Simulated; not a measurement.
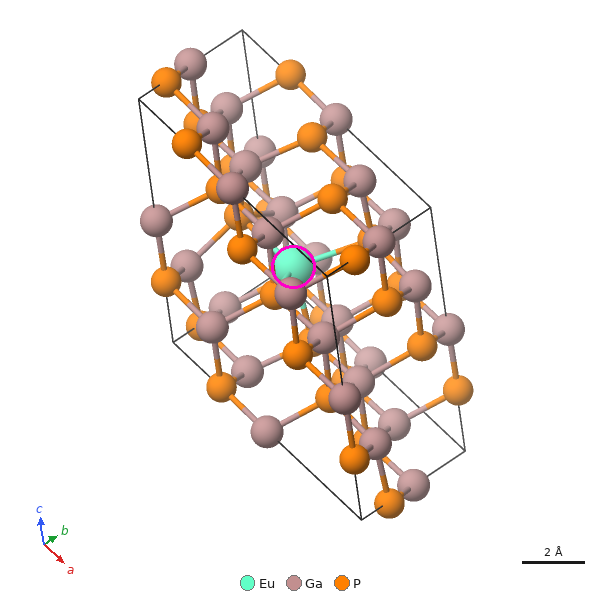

An orthographic ball-and-stick view of the structure, slightly off an axis. The supercell is outlined; an atom on or near a face, edge or corner is repeated at each equivalent position. The host is GaP, in a cell of 32 sites, and the cell is neutral. A ring marks the defect's site.

**Name the defect and give its surroundings.**

Europium on a gallium site (a substitutional impurity). It is bonded to four P in a distorted tetrahedral arrangement at about 2.8 Å.

The atoms were relaxed in the host's cell with the program, DFT PBE+U, scalar-relativistic, plane waves, PAW.

Timing: the PBE+U relaxation behind this took 1.9 min of wall time on 8 threads of Intel Xeon at 2.5 GHz (Skylake/Cascade Lake). Shared machine; development build.
